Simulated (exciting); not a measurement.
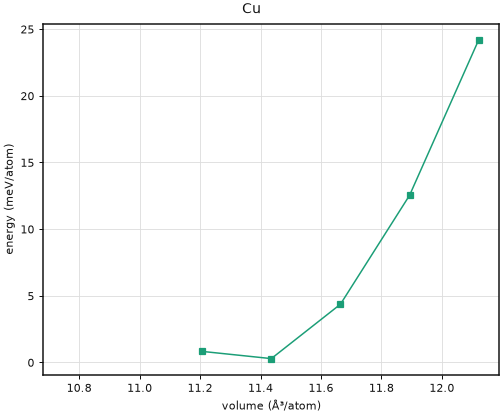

The picture above shows the energy against volume for Cu, space group P6_3/mmc (No. 194).

Structure:
```
Cu
1.0
     2.53410    0.00000    0.00000
    -1.26705    2.19459    0.00000
     0.00000    0.00000    4.11257
Cu
2
Cartesian
  1.2670 0.7315 3.0844
  0.0000 1.4631 1.0281
```

Method: all-electron LAPW DFT, no spin polarisation; energies at scaled volumes of the given cell, shape and fractions fixed, counted from the fit's minimum, third-order Birch-Murnaghan fit (exciting sodium). Level: PBEsol.

k mesh 12×12×7; occupations Fermi–Dirac; smearing width 0.05 eV; potentials all electron LAPW+lo, shipped species files; program settings rgkmax 9.

The points at volume 10.75 Å³/atom and 10.98 Å³/atom are left out of the plot. What values does the calculation give there?

```json
{"volume (Å³/atom)": "10.75", "energy (meV/atom)": "17.80"}
{"volume (Å³/atom)": "10.98", "energy (meV/atom)": "6.69"}
```

Note: the atomic fractions, and in a volume scan the shape, are frozen while scaling, which makes layered, chain and framework solids too stiff.

Cost: 7 of the runs behind this (PBEsol equation of state; inputs of 2 atoms) took 2.4 to 2.9 min of wall time each (median 2.6 min), on one thread of Arm Neoverse V1. Launch command: `OMP_NUM_THREADS=1 exciting_smp`. The hosts were shared with other jobs.
